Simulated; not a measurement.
## C8N: geometry relaxation (part 1 of 4)

C8N (slab, 9 atoms in the cell), computed with DFT PBEsol, scalar-relativistic, plane waves, PAW, spin-polarised.

The structure derives from an entry of the Crystallography Open Database. The input holds or restrains some coordinates. It belongs to a series of runs on one base structure; here: N over the place (0/4, 0/4) of the surface cell, its height relaxed.

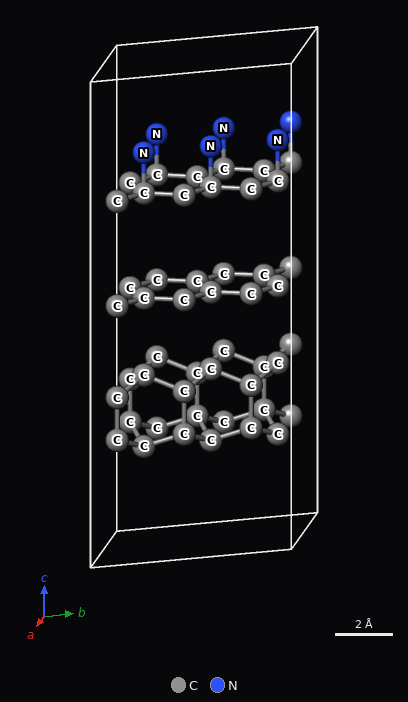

The input geometry (ball-and-stick view of the 2 × 3 repeat of the cell, with the vacuum cut short, seen slightly off an axis). An atom can appear more than once, as a periodic image. Near neighbours in the periodic cell (some may lie outside the picture): C has 3 C at 1.44 to 1.53 Å; C has 4 C at 1.53 to 1.56 Å; C has 3 C at 1.44 Å and 1 N at 1.48 Å; N has 1 C at 1.48 Å.

**Summary**

| quantity | value |
| --- | --- |
| outcome | converged under the restraints of the input |
| electrons treated | 37 |
| free energy | −2342.7252 eV |
| work function, top face | 6.34 eV |
| work function, bottom face | 5.16 eV |
| Fermi energy | 1.575 eV |
| gap on the k-point mesh | none (metallic) |
| net moment of the cell | −0.01 μB |
| integrated absolute moment | 1.35 μB |
| final volume | 139.32 Å³ |
| work function (upper face) | 6.34 eV |
| largest force (length of the vector) at the end, held atoms and coordinates included | 5.606 eV/Å |
| hardware | 2 threads of AMD EPYC (Zen 5), 32 GiB of memory available, shared host |
| wall time | 29 s (CPU time 57 s) |
| peak memory | 0.49 GiB |

**Notes**

Warnings of the run: the exchange-correlation potential is rough where the density is thin.

**The input**
```yaml
crystal:
  lattice:
    - [2.4988149563, 0.0, 0.0]
    - [-1.2494074781, 2.1640372315, 0.0]
    - [0.0, 0.0, 25.763868273]
  atoms:
    - { symbol: C, position: [0.3333333333, 0.6666666667, 0.3299194015] }
    - { symbol: C, position: [0.6666666667, 0.3333333333, 0.3502041956] }
    - { symbol: C, position: [0.6666666667, 0.3333333333, 0.4106688376] }
    - { symbol: C, position: [0.3333333333, 0.6666666667, 0.4309536318] }
    - { symbol: C, position: [0.3333333333, 0.6666666667, 0.5397810204] }
    - { symbol: C, position: [0.6666666667, 0.3333333333, 0.5403661502] }
    - { symbol: C, position: [0.6666666667, 0.3333333333, 0.6885463836] }
    - { symbol: C, position: [0.3333333333, 0.6666666667, 0.6885498352] }
    - { symbol: "N", position: [0.3333333333, 0.6666666667, 0.7459946251], spin: 3.0 }
basis:
  ecutwfc: 420
kpoints:
  mp_grid: { grid: [12, 12, 1] }
hamiltonian:
  xc: pbesol
scf:
  occupations: { method: gaussian, width: 0.05 }
output:
  forces: true
  eigenvalues: true
  populations: true
  write_density: true
  write_potential: true
  elf: true
  volumetric_format: npy
magnetization:
  spin_polarized: true
relax:
  adjacent_minimum: "off"
  f_tol: 0.02
  max_steps: 25
  constraints: [{ sites: [0, 1, 2, 3, 4, 5, 6, 7] }, { site: 8, fix: xy }]
efield:
  axis: 3
  dipole_correction: true
  ramp_width: 0.04
```

Launched with:
```bash
dft run input.yaml --threads 2 --pin off --max-ram 5120MiB --backend cpu --events-out ev --progress --plain --runs-dir out
```

**The program's output**
```
Engine: dft, x86_64-unknown-linux-gnu
Pseudopotentials: kind: paw
Pseudopotential: C, paw, valence charge 4, recommended cutoff 420 eV (normal), C.paw
Pseudopotential: N, paw, valence charge 5, recommended cutoff 420 eV (normal), N.paw
Functional definition: PBEsol
  exchange = pbesol_x
  correlation = pbesol_c
Crystal: 9 atoms, lattice volume = 139.319 Å³
Basis set: ecut = 420 eV, 2697 PW (Γ), exchange–correlation on 36×36×360 points (8 copies of the dense FFT grid, shifted against one another)
Bands: 29, of which v1, the nominal top of the filled ones, is band 19 counted from 1 (18 counted from 0)
Symmetry: 6 space group operations
k-points: 19 of 144 (time reversal used)
Non-local potential: C, projectors of the file, l = 0: 2, l = 1: 2, l = 2: 1
Non-local potential: N, projectors of the file, l = 0: 2, l = 1: 2, l = 2: 1
PAW form: soft (Blöchl's): semilocal exchange-correlation on the pseudo side does not see the compensation charge
PAW frozen core: C, regenerated for the run's functional, and the local potential with it (the file was generated under x = pbe(κ = 0.804, μ = 0.2195149727645171), c = pbe(β = 0.06672455060314922))
PAW frozen core: N, regenerated for the run's functional, and the local potential with it (the file was generated under x = pbe(κ = 0.804, μ = 0.2195149727645171), c = pbe(β = 0.06672455060314922))
PAW one-centre angular grid: C, 110 points (default); XC on 64 Gauss nodes
PAW one-centre angular grid: N, 110 points (default); XC on 64 Gauss nodes
Starting moments: Σ|m| = 3 μB on 1 of 9 sites
Initial wavefunctions: pseudopotential atomic-orbital guess
Functional: x = pbesol(κ = 0.804, μ = 0.12345679012345678), c = pbesol(β = 0.046)
```
